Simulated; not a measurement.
## Geometry relaxation, with input and output: LiHg

System: LiHg (Pm-3m, 2 atoms in the cell).
Method: DFT PBE, scalar-relativistic, plane waves, PAW, no spin polarisation.

The structure derives from an entry of the Crystallography Open Database. Figures and captions count atoms from 1; the log counts them from 0 in places.

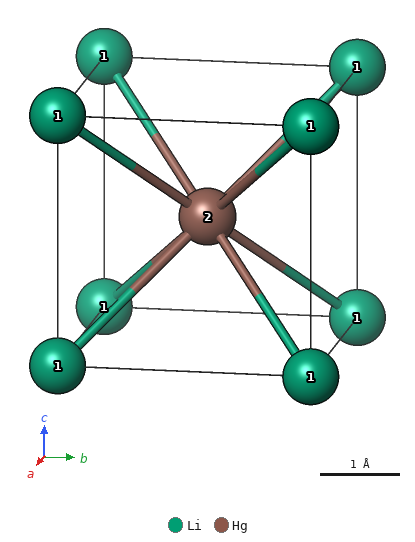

Fig. 1: The starting structure (ball-and-stick view of the cell of the calculation, seen slightly off an axis; atoms are numbered from 1 in the order of the input). Near neighbours in the crystal (not all of them lie inside the picture): Li has 8 Hg at 2.85 Å; Hg has 8 Li at 2.85 Å.

Key numbers

- outcome: converged
- space group (tolerance 0.01 Å): Pm-3m (221)
- electrons treated: 23
- free energy: −14018.9010 eV
- Fermi energy: 10.627 eV
- gap on the k-point mesh: none (metallic)
- pressure: −0.01 GPa
- final volume: 37.21 Å³
- largest force (length of the vector) at the end: under 0.001 eV/Å
- final cell: a = 3.338 Å, b = 3.338 Å, c = 3.338 Å, α = 90.00°, β = 90.00°, γ = 90.00°
- hardware: 2 threads of Arm Neoverse V1, 24 GiB of memory available, shared host
- wall time: 7.2 s (CPU time 14 s)
- peak memory: 0.34 GiB

Spin–orbit coupling is left out, which matters for Hg.

Input
```yaml
crystal:
  lattice:
    - [3.2870012062, 0.0, 0.0]
    - [0.0, 3.2870012062, 0.0]
    - [0.0, 0.0, 3.2870012062]
  atoms:
    - { symbol: Li, position: [0.0, 0.0, 0.0] }
    - { symbol: Hg, position: [0.5, 0.5, 0.5] }
basis:
  ecutwfc: 420
kpoints:
  mp_grid: { grid: [12, 12, 12] }
hamiltonian:
  xc: pbe
scf:
  occupations: { method: gaussian, width: 0.1 }
output:
  forces: true
  stress: true
  eigenvalues: true
  write_density: true
  write_potential: true
  elf: true
  volumetric_format: npy
relax:
  adjacent_minimum: "off"
  f_tol: 0.005
  max_steps: 80
  cell: { stress_tol: 0.05 }
```

Launch command:
```bash
dft run input.yaml --threads 2 --pin off --max-ram 5632MiB --backend cpu --events-out ev --progress --plain --runs-dir out
```

Output
```
Engine: dft, aarch64-unknown-linux-gnu
Pseudopotentials: kind: paw
Pseudopotential: Li, paw, valence charge 3, recommended cutoff 420 eV (normal), Li.paw
Pseudopotential: Hg, paw, valence charge 20, recommended cutoff 420 eV (normal), Hg.paw
Functional definition: PBE
  parameter kappa = 0.804
  parameter beta = 0.06672455060314922
  exchange = pbe_x(kappa = kappa, mu = beta*pi^2/3)
  correlation = pbe_c(beta = beta)
Crystal: 2 atoms, lattice volume = 35.514 Å³
Basis set: ecut = 420 eV, 739 PW (Γ), exchange–correlation on 48×48×48 points (8 copies of the dense FFT grid, shifted against one another)
Bands: 16, of which v1, the nominal top of the filled ones, is band 12 counted from 1 (11 counted from 0)
Symmetry: 48 space group operations
Space group: Pm-3m (ITA 221), of the structure as read, at distance tolerance 3.3e-5 Å
k-points: 84 of 1728
Non-local potential: Li, projectors of the file, l = 0: 3, l = 1: 2, l = 2: 1
Non-local potential: Hg, projectors of the file, l = 0: 3, l = 1: 2, l = 2: 2, l = 3: 1
PAW form: soft (Blöchl's): semilocal exchange-correlation on the pseudo side does not see the compensation charge
PAW one-centre angular grid: Li, 110 points (default); XC on 64 Gauss nodes
PAW one-centre angular grid: Hg, 590 points (default); XC on 64 Gauss nodes
Initial density: superposition of atomic densities (neutral atoms: chi_scale 0, normalization atom), corrected by the library's trained network
Initial wavefunctions: pseudopotential atomic-orbital guess
Functional: x = pbe(κ = 0.804, μ = 0.2195149727645171), c = pbe(β = 0.06672455060314922)
SCF iter   1: F=—  HF=-14018.892071 eV  |F-HF|=—  |Δ(HF+E_count)|=         —  Δρ=8.72e-4  dr2=2.13e-4  ethr=1.77e-3  ⟨swp⟩=5.4  Hψ=6191  notcnv=0
preconditioner: auto → none  [metal: Δε(μ)=0.067 eV  Ē_g=12.896 eV  σ=0.100 eV  W_gap=0.35  n_scr=6 (ndim 8)  ℏωp=22.5 eV  f_vac=0.000  D(μ)=0.48/eV (n_scr^D=0)  sad-step TF]
SCF iter   2: F=—  HF=-14018.892551 eV  |F-HF|=—  |Δ(HF+E_count)|=   4.80e-4  Δρ=4.73e-4  dr2=5.22e-5  ethr=9.28e-7  ⟨swp⟩=3.0  Hψ=3136  notcnv=0
SCF iter   3: F=—  HF=-14018.892571 eV  |F-HF|=—  |Δ(HF+E_count)|=   2.01e-5  Δρ=1.14e-4  dr2=5.79e-6  ethr=2.27e-7  ⟨swp⟩=2.6  Hψ=1791  notcnv=0
SCF iter   4: F=—  HF=-14018.892571 eV  |F-HF|=—  |Δ(HF+E_count)|=   6.26e-7  Δρ=4.15e-5  dr2=4.74e-7  ethr=2.52e-8  ⟨swp⟩=2.0  Hψ=1853  notcnv=0
iter 5 did not close the SCF: its close was put off for the readings that it lacked (scf_convergence_deferred on its scf_iter line)
SCF iter   5: F=-14018.892570 eV  HF=-14018.892571 eV  |F-HF|=5.72e-8  |Δ(HF+E_count)|=   4.71e-9  Δρ=1.41e-5  dr2=7.78e-8  ethr=2.06e-9  ⟨swp⟩=2.0  Hψ=2168  notcnv=0
SCF iter   6: F=-14018.892571 eV  HF=-14018.892571 eV  |F-HF|=1.99e-9  |Δ(HF+E_count)|=   1.87e-8  Δρ=2.62e-6  dr2=2.59e-9  ethr=3.38e-10  ⟨swp⟩=6.5  Hψ=7570  notcnv=0
SCF 1 converged in 6 iterations: F = -14018.892571 eV  dr2 = 2.59e-9
  greatest PAW one-centre occupation: 1.000 electrons in one spin orbital (limit 2), on the Hg atom at site 1 (counted from 0), in its partial waves of l = 0
relax step   1: F+E_penalty+E_count = -14018.89257053 eV  Δ(F+E_penalty+E_count) = +0.000e0 eV  max|allowed force component| = 2.315e-29 eV/Å  Δτ_max = 0.0000 Å  P = +1.678 GPa  Ω = 35.514 Å³  (6 SCF iters, dr2 threshold 1.00e-7 eV, accepted)
Crystal: 2 atoms, lattice volume = 37.718 Å³
Initial density: handed on by an earlier stage of this run
Initial wavefunctions: those handed on with the density
iter 1 solved again at ethr=4.19e-5 eV; its pass at ethr=3.10e-3 eV (dr2=9.64e-3 eV) is discarded
SCF iter   1: F=—  HF=-14018.903504 eV  |F-HF|=—  |Δ(HF+E_count)|=         —  Δρ=3.65e-3  dr2=9.91e-3  ethr=4.19e-5  ⟨swp⟩=1.0  Hψ=8699  notcnv=0
preconditioner: auto → none  [metal: Δε(μ)=0.030 eV  Ē_g=12.606 eV  σ=0.100 eV  W_gap=0.17  n_scr=6 (ndim 8)  ℏωp=21.8 eV  f_vac=0.000  D(μ)=0.59/eV (n_scr^D=0)]
SCF iter   2: F=—  HF=-14018.900243 eV  |F-HF|=—  |Δ(HF+E_count)|=   3.26e-3  Δρ=2.08e-3  dr2=1.04e-3  ethr=4.19e-5  ⟨swp⟩=2.0  Hψ=1895  notcnv=0
SCF iter   3: F=—  HF=-14018.899869 eV  |F-HF|=—  |Δ(HF+E_count)|=   3.74e-4  Δρ=5.33e-4  dr2=1.00e-4  ethr=4.54e-6  ⟨swp⟩=2.1  Hψ=2143  notcnv=0
SCF iter   4: F=—  HF=-14018.899831 eV  |F-HF|=—  |Δ(HF+E_count)|=   3.76e-5  Δρ=9.88e-5  dr2=2.11e-6  ethr=4.36e-7  ⟨swp⟩=2.0  Hψ=1520  notcnv=0
SCF iter   5: F=-14018.899831 eV  HF=-14018.899831 eV  |F-HF|=7.68e-10  |Δ(HF+E_count)|=   5.35e-7  Δρ=7.17e-6  dr2=8.66e-9  ethr=8.70e-10  ⟨swp⟩=9.7  Hψ=9402  notcnv=0
SCF 2 converged in 5 iterations: F = -14018.899831 eV  dr2 = 8.66e-9
relax step   2: F+E_penalty+E_count = -14018.89983051 eV  Δ(F+E_penalty+E_count) = -7.260e-3 eV  max|allowed force component| = 7.396e-30 eV/Å  Δτ_max = 0.0000 Å  P = -0.404 GPa  Ω = 37.718 Å³  energy of the carried Pulay correction = -4.985e-4 eV  (5 SCF iters, dr2 threshold 2.00e-7 eV, accepted)
Crystal: 2 atoms, lattice volume = 37.270 Å³
iter 1 solved again at ethr=1.12e-6 eV; its pass at ethr=3.10e-3 eV (dr2=2.58e-4 eV) is discarded
SCF iter   1: F=—  HF=-14018.900723 eV  |F-HF|=—  |Δ(HF+E_count)|=         —  Δρ=7.26e-4  dr2=3.85e-4  ethr=1.12e-6  ⟨swp⟩=2.2  Hψ=7884  notcnv=0
preconditioner: auto → none  [metal: Δε(μ)=0.100 eV  Ē_g=12.570 eV  σ=0.100 eV  W_gap=0.49  n_scr=6 (ndim 8)  ℏωp=21.9 eV  f_vac=0.000  D(μ)=0.54/eV (n_scr^D=0)]
SCF iter   2: F=—  HF=-14018.900601 eV  |F-HF|=—  |Δ(HF+E_count)|=   1.22e-4  Δρ=4.14e-4  dr2=4.07e-5  ethr=1.12e-6  ⟨swp⟩=2.0  Hψ=1891  notcnv=0
SCF iter   3: F=—  HF=-14018.900580 eV  |F-HF|=—  |Δ(HF+E_count)|=   2.10e-5  Δρ=1.06e-4  dr2=3.92e-6  ethr=1.77e-7  ⟨swp⟩=2.1  Hψ=2161  notcnv=0
SCF iter   4: F=-14018.900578 eV  HF=-14018.900578 eV  |F-HF|=3.07e-8  |Δ(HF+E_count)|=   1.77e-6  Δρ=1.98e-5  dr2=8.85e-8  ethr=8.70e-10  ⟨swp⟩=6.4  Hψ=8213  notcnv=0
SCF 3 converged in 4 iterations: F = -14018.900578 eV  dr2 = 8.85e-8
relax step   3: F+E_penalty+E_count = -14018.90057831 eV  Δ(F+E_penalty+E_count) = -7.478e-4 eV  max|allowed force component| = 2.128e-30 eV/Å  Δτ_max = 0.0000 Å  P = -0.054 GPa  Ω = 37.270 Å³  energy of the carried Pulay correction = -3.996e-4 eV  (4 SCF iters, dr2 threshold 2.00e-7 eV, accepted)
Crystal: 2 atoms, lattice volume = 37.208 Å³
iter 1 solved again at ethr=2.55e-8 eV; its pass at ethr=3.10e-3 eV (dr2=5.87e-6 eV) is discarded
SCF iter   1: F=—  HF=-14018.900602 eV  |F-HF|=—  |Δ(HF+E_count)|=         —  Δρ=1.07e-4  dr2=8.35e-6  ethr=2.55e-8  ⟨swp⟩=2.2  Hψ=7695  notcnv=0
preconditioner: auto → none  [metal: Δε(μ)=0.100 eV  Ē_g=12.596 eV  σ=0.100 eV  W_gap=0.48  n_scr=6 (ndim 8)  ℏωp=21.9 eV  f_vac=0.000  D(μ)=0.54/eV (n_scr^D=0)]
SCF iter   2: F=—  HF=-14018.900603 eV  |F-HF|=—  |Δ(HF+E_count)|=   8.60e-7  Δρ=6.48e-5  dr2=9.40e-7  ethr=2.55e-8  ⟨swp⟩=2.0  Hψ=1891  notcnv=0
SCF iter   3: F=—  HF=-14018.900603 eV  |F-HF|=—  |Δ(HF+E_count)|=   3.20e-7  Δρ=1.83e-5  dr2=1.06e-7  ethr=4.09e-9  ⟨swp⟩=2.1  Hψ=2147  notcnv=0
SCF iter   4: F=-14018.900603 eV  HF=-14018.900603 eV  |F-HF|=1.33e-9  |Δ(HF+E_count)|=   3.74e-8  Δρ=4.81e-6  dr2=5.29e-9  ethr=3.15e-11  ⟨swp⟩=5.2  Hψ=6884  notcnv=0
SCF 4 converged in 4 iterations: F = -14018.900603 eV  dr2 = 5.29e-9
relax step   4: F+E_penalty+E_count = -14018.90060277 eV  Δ(F+E_penalty+E_count) = -2.446e-5 eV  max|allowed force component| = 2.638e-30 eV/Å  Δτ_max = 0.0000 Å  P = -0.002 GPa  Ω = 37.208 Å³  energy of the carried Pulay correction = -3.857e-4 eV  (4 SCF iters, dr2 threshold 7.24e-9 eV, accepted)
Initial wavefunctions: pseudopotential atomic-orbital guess (no wavefunctions were taken with the density)
iter 1 solved again at ethr=1.74e-8 eV; its pass at ethr=3.10e-3 eV (dr2=4.01e-6 eV) is discarded
SCF iter   1: F=—  HF=-14018.900697 eV  |F-HF|=—  |Δ(HF+E_count)|=         —  Δρ=3.09e-4  dr2=1.30e-6  ethr=1.74e-8  ⟨swp⟩=3.3  Hψ=9871  notcnv=0
preconditioner: auto → none  [metal: Δε(μ)=0.100 eV  Ē_g=12.599 eV  σ=0.100 eV  W_gap=0.48  n_scr=6 (ndim 8)  ℏωp=21.9 eV  f_vac=0.000  D(μ)=0.54/eV (n_scr^D=0)]
SCF iter   2: F=—  HF=-14018.900899 eV  |F-HF|=—  |Δ(HF+E_count)|=   2.02e-4  Δρ=1.53e-4  dr2=2.98e-7  ethr=5.64e-9  ⟨swp⟩=2.5  Hψ=2231  notcnv=0
SCF iter   3: F=—  HF=-14018.900964 eV  |F-HF|=—  |Δ(HF+E_count)|=   6.48e-5  Δρ=2.42e-5  dr2=7.58e-8  ethr=1.29e-9  ⟨swp⟩=2.0  Hψ=1855  notcnv=0
SCF iter   4: F=—  HF=-14018.900965 eV  |F-HF|=—  |Δ(HF+E_count)|=   1.14e-6  Δρ=3.44e-6  dr2=4.07e-10  ethr=3.30e-10  ⟨swp⟩=2.0  Hψ=1886  notcnv=0
SCF iter   5: F=-14018.900965 eV  HF=-14018.900965 eV  |F-HF|=1.80e-10  |Δ(HF+E_count)|=   2.72e-8  Δρ=3.40e-7  dr2=1.40e-11  ethr=1.00e-12  ⟨swp⟩=3.8  Hψ=6094  notcnv=0
SCF 5 converged in 5 iterations: F = -14018.900965 eV  dr2 = 1.40e-11
relax step   5: F+E_penalty+E_count = -14018.90096474 eV  Δ(F+E_penalty+E_count) = -3.620e-4 eV  max|allowed force component| = 4.215e-30 eV/Å  Δτ_max = 0.0000 Å  P = -0.007 GPa  Ω = 37.208 Å³  stress off target by 7.21e-3 GPa  SCF on the basis re-selected at this cell (its energy is not comparable with the rows above)  (5 SCF iters)
```

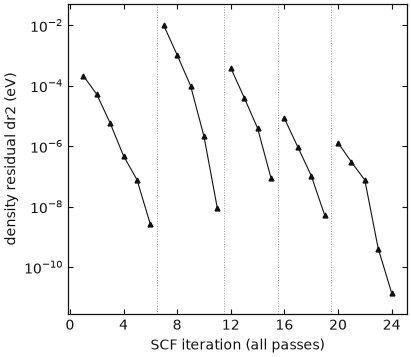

Fig. 2: Convergence of the self-consistent field: density residual dr2 against the SCF iteration. The dotted lines part the SCF passes of the relaxation: geometry steps, rejected trials and re-solves on a re-selected basis. The 5 passes take 4 to 6 iterations each, 24 in all.

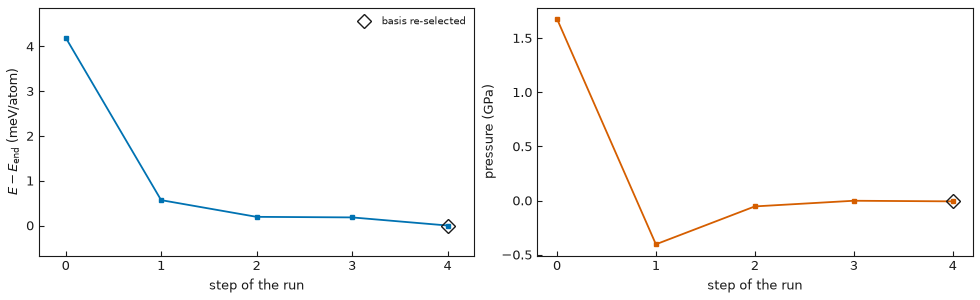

Fig. 3: Progress of the relaxation, step by step (the first geometry is step 0 here and step 1 in the log).

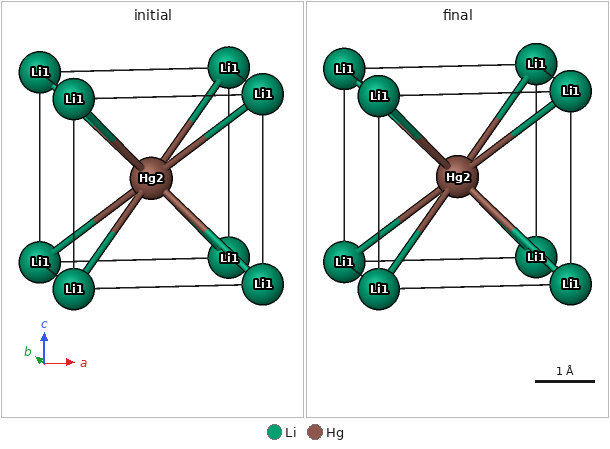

Fig. 4: Before (left) and after (right) the relaxation, at one scale (ball-and-stick view of the cell of the calculation, seen slightly off an axis). After 3 geometry steps the energy has fallen by 4.0 meV per atom. All forces vanish by symmetry, so only the cell relaxes. Pressure: 1.68 GPa at the start and −0.01 GPa at the end. No atom moves by more than 0.005 Å relative to the cell. Cell: a = b = c 3.287 → 3.338 Å (+1.6 %). Volume +4.8 %. Among the contacts that change: Li1–Hg2 2.847 → 2.891 Å. The space group stays Pm-3m (No. 221). A last SCF at the same geometry on a re-selected plane-wave basis shifts the energy by −0.2 meV per atom. (Atoms are counted from 1 in the order of the input.)

```
basis re-selected at this cell: Δ(F+E_penalty+E_count) = -3.620e-4 eV, ΔP = -0.006 GPa vs the last step (what re-selecting the basis moved, of the pressure what is left beyond the Pulay correction that the steps carried, after the strain that the cell walked since its last selection, with what the two solves' SCF thresholds leave and, on support functions, any second-order correction that the steps lacked; it is no measure of the basis error at this ecutwfc). This SCF's stress stands 7.21e-3 GPa from its target on what of the cell is left free (relax.cell.stress_tol is 5.00e-2 GPa) and its largest allowed force component is 4.22e-30 eV/Å (relax.f_tol is 5.00e-3 eV/Å): within both
SCF converged after 5 iterations
Free energy (F): -14018.900965 eV
Harris-Foulkes:  -14018.900965 eV  (|F-HF|=1.80e-10)
Internal energy: -14018.898244 eV  (E = F + TS)
E sigma→0 (E₀):  -14018.899604 eV
Entropy (-TS):   -0.002721 eV (-1.361 meV/atom)
Fermi energy:    10.627419 eV
--- Per-component energies (eV) ---
  E_band       = -543.428249
  E_kinetic    = 626.094278
  E_local      = -3074.830379  (includes V_loc(G=0)·N_el)
  E_nonlocal   = 37.578513
  E_hartree    = 1299.344249
  E_xc         = -232.019676
  E_vxc        = -277.279083  (∫ρ·V_xc dr)
  E_paw        = -9964.842087  (= ΣΔE_a)
  E_vpaw       = -453.681185  (= ΣTr[D̂ρ^β])
  E_aug_tail   = 0.000894  (compensation charges beyond the density's cutoff)
  E_ewald      = -2710.224036
  E_smearing   = -0.002721  (= −TS)
  E_closure    = 0.000000  (closes the sum)
  Σ components = -14018.900965   (vs F -14018.900965, Δ=0.00e0)
--- Forces (eV/Å), atoms counted from 1 ---
  atom   1  Li     0.00000000    -0.00000000    -0.00000000
  atom   2  Hg    -0.00000000    -0.00000000     0.00000000
  max |Σ_I F_I| component: 8.40e-30 eV/Å
--- Stress (GPa, compression-positive) ---
       -0.007212      -0.000000       0.000000
       -0.000000      -0.007212      -0.000000
        0.000000      -0.000000      -0.007212
  P = ⅓ Tr σ = -0.0072 GPa (-0.072 kbar)
--- Band table (eV; the first three rows and the last of 84) ---
  k-point 0: bands = ["-104.6579", "-53.0764", "-53.0764", "-53.0764", "-35.8322", "2.6122", "2.8091", "2.8091", "3.8839", "3.8839", "3.8839", "15.6365", "15.6365", "15.6365", "20.5671", "20.5671"]
  k-point 1: bands = ["-104.6579", "-53.0772", "-53.0764", "-53.0764", "-35.8321", "2.6863", "2.8164", "2.8691", "3.8560", "3.8560", "3.8864", "14.9246", "15.7761", "15.7761", "20.5592", "20.9404"]
  k-point 2: bands = ["-104.6579", "-53.0792", "-53.0762", "-53.0762", "-35.8316", "2.7684", "2.8366", "3.1824", "3.7810", "3.7810", "3.8930", "13.4596", "16.1853", "16.1853", "20.5362", "20.9718"]
  k-point 83: bands = ["-104.6574", "-53.0859", "-53.0859", "-53.0859", "-35.8251", "2.9140", "2.9140", "2.9140", "4.3142", "4.3142", "11.4001", "12.9879", "12.9879", "12.9879", "15.5972", "15.5972"]
--- Relaxed structure (4 steps of the walk, 4 accepted, 1 SCFs on fresh bases) ---
  F+E_penalty+E_count = -14018.90096474 eV   max|allowed force component| = 4.215e-30 eV/Å   (the final SCF, on the basis selected at the relaxed cell)
  cell:  # Å, volume = 37.2076 Å³
    - [3.338441181913817, 3.932106969790606e-34, -7.222237291452138e-35]
    - [3.932106969790606e-34, 3.338441181913817, 1.2839532962581572e-34]
    - [-7.222237291452138e-35, 1.2839532962581572e-34, 3.338441181913817]
  atoms:
    - { symbol: Li, position: [-1.0899233797409413e-37, -3.051682825091886e-37, 0.0] }
    - { symbol: Hg, position: [0.5, 0.5, 0.5] }
```

Trajectory as extended XYZ (Å, eV, eV/Å), 5 frames, from step=1 to step=5
```
2
Lattice="3.2870 0.0000 0.0000 0.0000 3.2870 0.0000 0.0000 0.0000 3.2870" Properties=species:S:1:pos:R:3:forces:R:3 step=1 energy=-14018.89257 pressure_GPa=1.68
Li    0.0000    0.0000    0.0000    0.0000   0.0000   0.0000
Hg    1.6435    1.6435    1.6435    0.0000   0.0000   0.0000
2
Lattice="3.3536 0.0000 0.0000 0.0000 3.3536 0.0000 0.0000 0.0000 3.3536" Properties=species:S:1:pos:R:3:forces:R:3 step=2 energy=-14018.89983 pressure_GPa=-0.40
Li    0.0000    0.0000    0.0000    0.0000   0.0000   0.0000
Hg    1.6768    1.6768    1.6768    0.0000   0.0000   0.0000
2
Lattice="3.3403 0.0000 0.0000 0.0000 3.3403 0.0000 0.0000 0.0000 3.3403" Properties=species:S:1:pos:R:3:forces:R:3 step=3 energy=-14018.90058 pressure_GPa=-0.05
Li    0.0000    0.0000    0.0000    0.0000   0.0000   0.0000
Hg    1.6702    1.6702    1.6702    0.0000   0.0000   0.0000
2
Lattice="3.3384 0.0000 0.0000 0.0000 3.3384 0.0000 0.0000 0.0000 3.3384" Properties=species:S:1:pos:R:3:forces:R:3 step=4 energy=-14018.90060 pressure_GPa=-0.00
Li    0.0000    0.0000    0.0000    0.0000   0.0000   0.0000
Hg    1.6692    1.6692    1.6692    0.0000   0.0000   0.0000
2
Lattice="3.3384 0.0000 0.0000 0.0000 3.3384 0.0000 0.0000 0.0000 3.3384" Properties=species:S:1:pos:R:3:forces:R:3 step=5 energy=-14018.90097 pressure_GPa=-0.01
Li    0.0000    0.0000    0.0000    0.0000   0.0000   0.0000
Hg    1.6692    1.6692    1.6692    0.0000   0.0000   0.0000
```

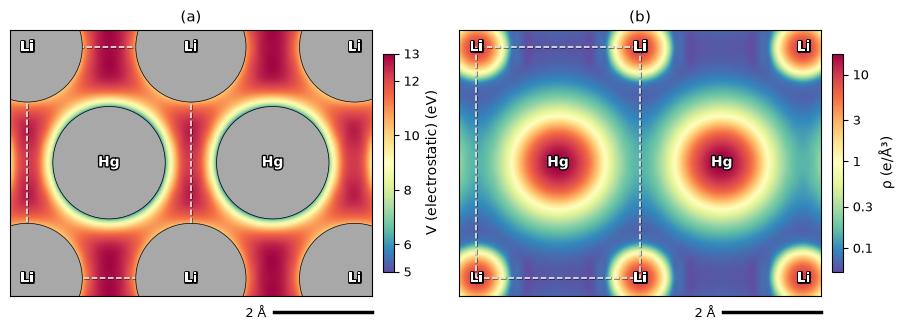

Fig. 5: (a) electrostatic potential energy of an electron; (b) valence pseudo-density on the (011̄) plane of the conventional cell. Grey discs, where drawn, cover atomic cores. The section cuts through Li and Hg sites. Li–Hg (2.89 Å): ρ at the midpoint is about 0.17 e/Å³. Away from the nuclei the density in this plane falls to 0.05 e/Å³ at its lowest. Outside the cores the potential energy rises away from the atoms and is highest about 1.7 Å from the nearest atoms; outside the discs it spans about 7 eV, and its zero is arbitrary. The fields are those of the smooth PAW valence density.
